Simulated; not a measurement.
**Two runs on ZnO**

System: ZnO (P6₃mc, 4 atoms in the cell).
Method of run A: Kohn-Sham DFT of a periodic cell, revPBE, built-in PAW, no spin polarisation.

The structure derives from an entry of the Crystallography Open Database. Text and figures count atoms from 1; the logs count them from 0 in places.

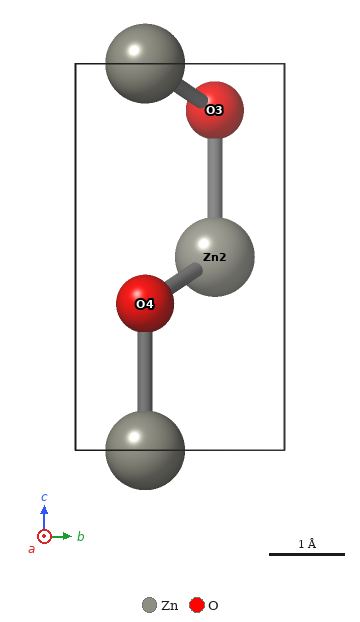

The input geometry (ball-and-stick view of the cell of the calculation, along the a axis; atoms are numbered from 1 in the order of the input). Near neighbours in the crystal (not all of them lie inside the picture): Zn has 4 O at 1.97 to 1.98 Å; O has 4 Zn at 1.97 to 1.98 Å.

## Input file, run A
```yaml
crystal:
  lattice:
    - [3.249308, 0.0, 0.0]
    - [-1.624654, 2.8139832727, 0.0]
    - [0.0, 0.0, 5.205709]
  atoms:
    - { symbol: Zn, position: [0.6666666667, 0.3333333333, 0.0] }
    - { symbol: Zn, position: [0.3333333333, 0.6666666667, 0.5] }
    - { symbol: O, position: [0.3333333333, 0.6666666667, 0.87901] }
    - { symbol: O, position: [0.6666666667, 0.3333333333, 0.37901] }
hamiltonian:
  xc: revpbe
  pseudopotentials: { kind: paw }
kpoints:
  mp_grid: { grid: [9, 9, 5] }
scf:
  occupations: { method: fermi_dirac, width: 0.05 }
output:
  forces: true
  stress: true
  eigenvalues: true
```

Launched with:
```bash
dft run input.yaml --threads 2 --pin off --max-ram 5120MiB --backend cpu --events-out ev --progress --plain --runs-dir out
```

Hardware: 2 threads of Intel Xeon @ 2.50GHz (Skylake/Cascade Lake), 189 GiB of memory available, shared host.

## Output, shortened to warnings, some set-up lines, iterations and results (run A)
```
Basis set: ecut = 420 eV, 941 PW (Γ), exchange–correlation on 48×48×72 points (8 copies of the dense FFT grid, shifted against one another)
Symmetry: 12 space group operations
k-points: 36 of 405 (time reversal used)
Initial density: superposition of atomic densities (neutral atoms: chi_scale 0, normalization atom), corrected by the library's trained network
[...]
SCF iter   1: F=—  HF=-7783.848459 eV  |F-HF|=—  |Δ(HF+E_count)|=         —  Δρ=4.89e-3  dr2=7.62e-3  ethr=1.77e-3  ⟨swp⟩=6.1  Hψ=3579  notcnv=0
SCF iter   2: F=—  HF=-7783.847426 eV  |F-HF|=—  |Δ(HF+E_count)|=   1.03e-3  Δρ=1.22e-3  dr2=4.44e-4  ethr=2.12e-5  ⟨swp⟩=2.0  Hψ=1793  notcnv=0
SCF iter   3: F=—  HF=-7783.847331 eV  |F-HF|=—  |Δ(HF+E_count)|=   9.56e-5  Δρ=1.03e-3  dr2=3.19e-4  ethr=1.23e-6  ⟨swp⟩=2.0  Hψ=1368  notcnv=0
SCF iter   4: F=—  HF=-7783.847368 eV  |F-HF|=—  |Δ(HF+E_count)|=   3.72e-5  Δρ=5.39e-4  dr2=1.80e-4  ethr=8.86e-7  ⟨swp⟩=3.0  Hψ=1438  notcnv=0
SCF iter   5: F=—  HF=-7783.847348 eV  |F-HF|=—  |Δ(HF+E_count)|=   2.03e-5  Δρ=1.55e-4  dr2=1.69e-5  ethr=4.99e-7  ⟨swp⟩=2.5  Hψ=1289  notcnv=0
SCF iter   6: F=—  HF=-7783.847404 eV  |F-HF|=—  |Δ(HF+E_count)|=   5.64e-5  Δρ=3.29e-5  dr2=5.37e-7  ethr=4.70e-8  ⟨swp⟩=2.0  Hψ=1441  notcnv=0
SCF iter   7: F=-7783.847405 eV  HF=-7783.847405 eV  |F-HF|=1.66e-7  |Δ(HF+E_count)|=   8.98e-7  Δρ=1.08e-5  dr2=5.94e-8  ethr=2.78e-10  ⟨swp⟩=5.4  Hψ=3617  notcnv=0
SCF 1 converged in 7 iterations: F = -7783.847405 eV  dr2 = 5.94e-8
SCF converged after 7 iterations
Free energy (F): -7783.847405 eV
Harris-Foulkes:  -7783.847405 eV  (|F-HF|=1.66e-7)
Internal energy: -7783.847403 eV  (E = F + TS)
E sigma→0 (E₀):  -7783.847404 eV
Entropy (-TS):   -0.000002 eV (-0.000 meV/atom)
Fermi energy:    7.830410 eV
--- Per-component energies (eV) ---
  E_band       = 70.363734
  E_kinetic    = 612.573893
  E_local      = -4004.847241  (includes V_loc(G=0)·N_el)
  E_nonlocal   = 1334.474810
  E_hartree    = 1648.145129
  E_xc         = -421.163607
  E_vxc        = -289.600478  (∫ρ·V_xc dr)
  E_paw        = -3990.295092  (= ΣΔE_a)
  E_vpaw       = -878.523370  (= ΣTr[D̂ρ^β])
  E_aug_tail   = 0.004206  (compensation charges beyond the density's cutoff)
  E_ewald      = -2962.594745
  E_core_change = -0.144755  (= ΣΔE_core)
  E_smearing   = -0.000002  (= −TS)
  E_closure    = -0.000000  (closes the sum)
  Σ components = -7783.847405   (vs F -7783.847405, Δ=0.00e0)
--- Forces (eV/Å), atoms counted from 1 ---
  atom   1  Zn     0.00000000     0.00000000    -0.07472237
  atom   2  Zn    -0.00000000    -0.00000000    -0.07472237
  atom   3  O     -0.00000000     0.00000000     0.07468780
  atom   4  O      0.00000000    -0.00000000     0.07468780
  max |Σ_I F_I| component: 6.92e-5 eV/Å
--- Stress (GPa, compression-positive) ---
        7.706410       0.000000      -0.000000
        0.000000       7.706410       0.000000
        0.000000       0.000000       9.377279
  P = ⅓ Tr σ = 8.2634 GPa (82.634 kbar)
```

For run B the input was changed thus:
```diff
-  xc: revpbe
+  xc: pbe
-  mp_grid: { grid: [9, 9, 5] }
+  mp_grid: { grid: [3, 3, 2] }
```

What does this change do to the results?

The total energies belong to different methods, so their difference says nothing on which is more stable or more accurate. The gap on the mesh goes from 0.88 to 0.78 eV. The pressure goes from 8.26 to 5.11 GPa. The largest force goes from 0.075 to 0.052 eV/Å. The functional changes from revPBE to PBE. The number of SCF iterations is the same. The irreducible k-points go from 36 to 6.

## Output, shortened to warnings, some set-up lines, iterations and results (run B)
```
Basis set: ecut = 420 eV, 941 PW (Γ), exchange–correlation on 48×48×72 points (8 copies of the dense FFT grid, shifted against one another)
Symmetry: 12 space group operations
k-points: 6 of 18
Initial density: superposition of atomic densities (neutral atoms: chi_scale 0, normalization atom), corrected by the library's trained network
[...]
SCF iter   1: F=—  HF=-7773.544303 eV  |F-HF|=—  |Δ(HF+E_count)|=         —  Δρ=3.56e-3  dr2=5.17e-3  ethr=1.77e-3  ⟨swp⟩=6.3  Hψ=594  notcnv=0
SCF iter   2: F=—  HF=-7773.544087 eV  |F-HF|=—  |Δ(HF+E_count)|=   2.16e-4  Δρ=1.31e-3  dr2=3.77e-4  ethr=1.44e-5  ⟨swp⟩=2.2  Hψ=289  notcnv=0
SCF iter   3: F=—  HF=-7773.544170 eV  |F-HF|=—  |Δ(HF+E_count)|=   8.32e-5  Δρ=7.15e-4  dr2=1.68e-4  ethr=1.05e-6  ⟨swp⟩=1.0  Hψ=132  notcnv=0
SCF iter   4: F=—  HF=-7773.544232 eV  |F-HF|=—  |Δ(HF+E_count)|=   6.14e-5  Δρ=2.09e-4  dr2=1.29e-5  ethr=4.66e-7  ⟨swp⟩=3.0  Hψ=249  notcnv=0
SCF iter   5: F=—  HF=-7773.544289 eV  |F-HF|=—  |Δ(HF+E_count)|=   5.76e-5  Δρ=8.50e-5  dr2=3.80e-6  ethr=3.60e-8  ⟨swp⟩=2.0  Hψ=228  notcnv=0
SCF iter   6: F=—  HF=-7773.544292 eV  |F-HF|=—  |Δ(HF+E_count)|=   2.28e-6  Δρ=3.62e-5  dr2=7.35e-7  ethr=1.06e-8  ⟨swp⟩=2.2  Hψ=215  notcnv=0
SCF iter   7: F=-7773.544293 eV  HF=-7773.544293 eV  |F-HF|=6.11e-8  |Δ(HF+E_count)|=   8.79e-7  Δρ=1.06e-5  dr2=6.88e-8  ethr=2.78e-10  ⟨swp⟩=3.0  Hψ=571  notcnv=0
SCF 1 converged in 7 iterations: F = -7773.544293 eV  dr2 = 6.88e-8
SCF converged after 7 iterations
Free energy (F): -7773.544293 eV
Harris-Foulkes:  -7773.544293 eV  (|F-HF|=6.11e-8)
Internal energy: -7773.544231 eV  (E = F + TS)
E sigma→0 (E₀):  -7773.544262 eV
Entropy (-TS):   -0.000061 eV (-0.015 meV/atom)
Fermi energy:    7.681886 eV
--- Per-component energies (eV) ---
  E_band       = 66.786402
  E_kinetic    = 612.354673
  E_local      = -4005.050888  (includes V_loc(G=0)·N_el)
  E_nonlocal   = 1335.887555
  E_hartree    = 1646.845350
  E_xc         = -419.958438
  E_vxc        = -289.874518  (∫ρ·V_xc dr)
  E_paw        = -3981.032003  (= ΣΔE_a)
  E_vpaw       = -880.213755  (= ΣTr[D̂ρ^β])
  E_aug_tail   = 0.004266  (compensation charges beyond the density's cutoff)
  E_ewald      = -2962.594745
  E_smearing   = -0.000061  (= −TS)
  E_closure    = -0.000000  (closes the sum)
  Σ components = -7773.544293   (vs F -7773.544293, Δ=0.00e0)
--- Forces (eV/Å), atoms counted from 1 ---
  atom   1  Zn     0.00000000     0.00000000    -0.05170940
  atom   2  Zn     0.00000000    -0.00000000    -0.05170940
  atom   3  O     -0.00000000     0.00000000     0.05169330
  atom   4  O     -0.00000000    -0.00000000     0.05169330
  max |Σ_I F_I| component: 3.22e-5 eV/Å
--- Stress (GPa, compression-positive) ---
        4.933300       0.000000       0.000000
        0.000000       4.933300      -0.000000
        0.000000      -0.000000       5.468929
  P = ⅓ Tr σ = 5.1118 GPa (51.118 kbar)
```

## The two runs side by side

```csv
quantity,run A,run B
outcome,converged,converged
free energy per atom (eV),−1945.9619,−1943.3861
gap on the mesh (eV),0.88,0.78
pressure (GPa),8.26,5.11
largest force (eV/Å),0.075,0.052
SCF iterations,7,7
irreducible k-points,36,6
plane waves at Γ,941,941
wall time (shared host),5.8 s,1.2 s
```

For run A: Points of doubt noted for this run: forces on files of another functional. The cell is under a pressure of 8.3 GPa at this level, so it is not at its volume of zero pressure. For run B: The k-point mesh may be coarse for a cell of this size, so the results may not be converged.
